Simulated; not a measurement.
Consider SiO2.

```yaml
crystal:
  lattice:
    - [4.25096, 0.00000, 0.00000]
    - [0.00000, 4.69705, 0.00000]
    - [0.00000, 0.00000, 15.47266]
  atoms:
    - { symbol: Si, position: [0.00000, 0.75000, 0.43691] }
    - { symbol: Si, position: [0.50000, 0.25000, 0.93691] }
    - { symbol: Si, position: [0.50000, 0.25000, 0.19040] }
    - { symbol: Si, position: [0.00000, 0.75000, 0.69040] }
    - { symbol: Si, position: [0.50000, 0.75000, 0.30960] }
    - { symbol: Si, position: [0.00000, 0.25000, 0.80960] }
    - { symbol: Si, position: [0.00000, 0.25000, 0.06309] }
    - { symbol: Si, position: [0.50000, 0.75000, 0.56309] }
    - { symbol: O, position: [0.23760, 0.91609, 0.37020] }
    - { symbol: O, position: [0.73760, 0.41609, 0.87020] }
    - { symbol: O, position: [0.23760, 0.08391, 0.12980] }
    - { symbol: O, position: [0.73760, 0.58391, 0.62980] }
    - { symbol: O, position: [0.76240, 0.41609, 0.12980] }
    - { symbol: O, position: [0.26240, 0.91609, 0.62980] }
    - { symbol: O, position: [0.75000, 0.07280, 0.00000] }
    - { symbol: O, position: [0.25000, 0.57280, 0.50000] }
    - { symbol: O, position: [0.34331, 0.50000, 0.25000] }
    - { symbol: O, position: [0.84331, 0.00000, 0.75000] }
    - { symbol: O, position: [0.65669, 0.00000, 0.25000] }
    - { symbol: O, position: [0.15669, 0.50000, 0.75000] }
    - { symbol: O, position: [0.25000, 0.42720, 0.00000] }
    - { symbol: O, position: [0.75000, 0.92720, 0.50000] }
    - { symbol: O, position: [0.76240, 0.58391, 0.37020] }
    - { symbol: O, position: [0.26240, 0.08391, 0.87020] }
```

Space group I2₁2₁2₁; a cell that goes back to a database of computed crystals (as listed there, or changed since), not necessarily the ambient phase.

Level of theory: DFT PBE, scalar-relativistic, plane waves, PAW.

Predict the valence pseudo-density and electron localisation function between the atoms.

Answer. Si–O (1.65 Å): ρ is about 1.2 e/Å³ halfway; the ELF peaks at about 0.85 between the atoms; a polar covalent bond.

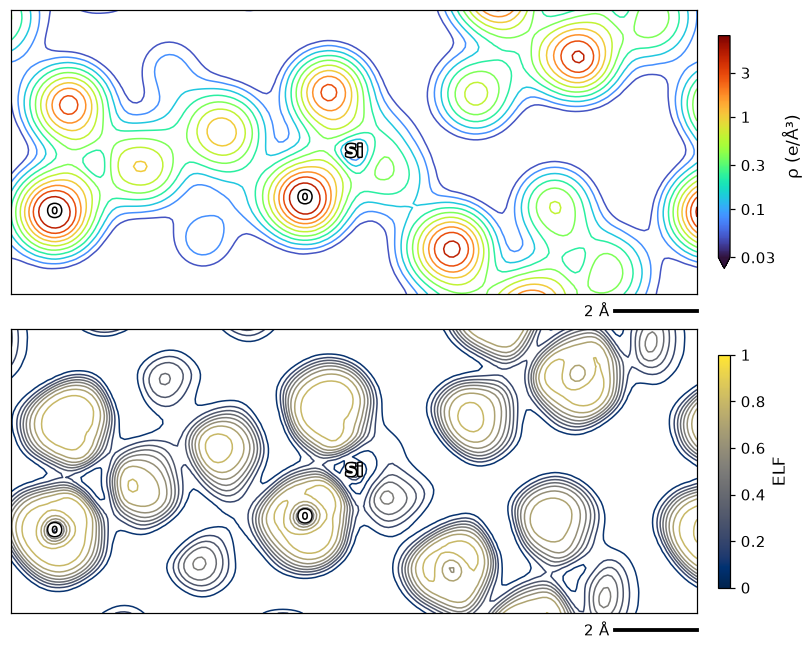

Computed valence pseudo-density and electron localisation function on the (111) plane of the conventional cell, in this order. Atoms just off the plane (Si, 0.4 Å away and O, 0.3 Å away) can leave unmarked features too.

In a PAW calculation such maps are meaningful between the atoms, not at the nuclei.

Run time: the PBE cell relaxation behind this (12 atoms in its input) needed 3.5 min of wall time on 2 threads of Arm Neoverse V2, with a peak memory of 0.75 GiB. The command was `dft run input.yaml --threads 2 --pin off --max-ram 5120MiB --backend cpu --events-out ev --progress --plain --runs-dir out`. The host was shared with other jobs. The program was a development build.
